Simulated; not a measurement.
System: bcc Pt, space group Im-3m (No. 229), 1 atom in the primitive cell. The cell is scaled at fixed shape and fractional positions; at the middle volume, cubic a = 3.168 Å. Level of theory: r2SCAN, all-electron LAPW, no spin polarisation, no spin-orbit coupling, 12×12×12 k mesh, Fermi-Dirac smearing of 0.05 eV.

It is a metal. At 15.90 Å³/atom some levels near the Fermi level are H triple above at +0.62 eV, N single above at +0.56 eV, N single below at −0.72 eV and Γ band bottom at −9.57 eV (named by k point, degeneracy and side).

### How does each level move against the Fermi level from 14.95 Å³/atom to 16.86 Å³/atom?

H triple above goes from +0.71 to +0.55 eV, N single above goes from +0.37 to +0.74 eV, N single below goes from −0.77 to −0.68 eV and Γ band bottom goes from −10.23 to −8.98 eV. The Fermi level lies 10.23 eV above the band bottom at the smallest volume and 8.98 eV at the largest, a power law of about V^−1.08.

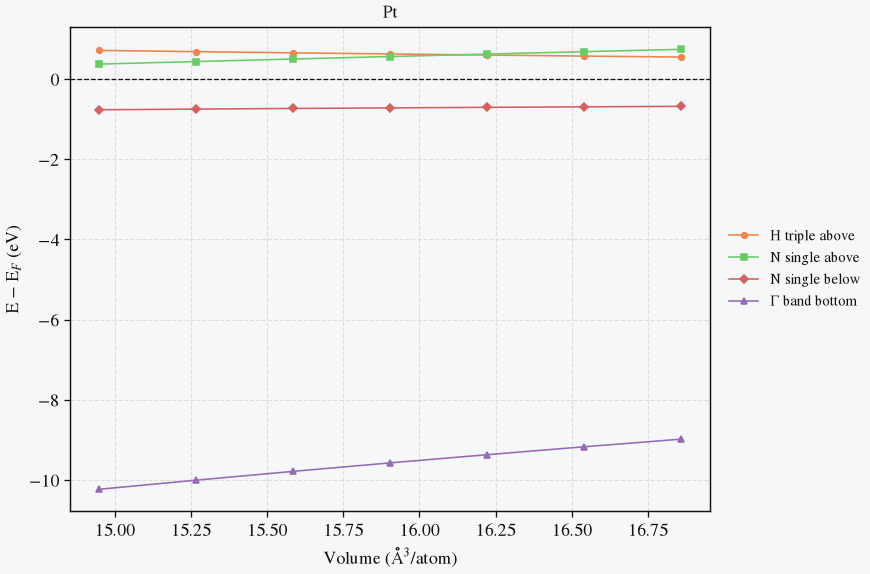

Levels at named k points against volume, from the Fermi level of each run. Each is named by its point, its degeneracy (spin aside) and its side of the Fermi level at the middle volume, where it is the nearest level on that side; the band bottom is the lowest valence level above the core-like shells.

| volume | H triple above (eV) | N single above (eV) | N single below (eV) | Γ band bottom (eV) |
| --- | --- | --- | --- | --- |
| 14.95 Å³/atom | 0.71 | 0.37 | −0.77 | −10.23 |
| 15.27 Å³/atom | 0.68 | 0.43 | −0.75 | −10.00 |
| 15.59 Å³/atom | 0.65 | 0.50 | −0.73 | −9.79 |
| 15.90 Å³/atom | 0.62 | 0.56 | −0.72 | −9.57 |
| 16.22 Å³/atom | 0.60 | 0.62 | −0.71 | −9.37 |
| 16.54 Å³/atom | 0.57 | 0.68 | −0.69 | −9.17 |
| 16.86 Å³/atom | 0.55 | 0.74 | −0.68 | −8.98 |

Spin-orbit coupling is left out, which matters for Pt. This isn't the form of Pt at room conditions, which is fcc. The Fermi level is that of this mesh and smearing. The pressure runs from 10 to −18 GPa along the series.

Wall-clock times: r2SCAN single point (6 runs), 13 to 14 s each; r2SCAN band structure, 15 s. They ran on one thread of Arm Neoverse V2. Launch command: `dft run input.yaml --threads 1 --pin off --max-ram 3072MiB --backend cpu --events-out ev --progress --plain --runs-dir out`. This isn't a like-for-like benchmark. The hosts were shared, and the program was a development build.
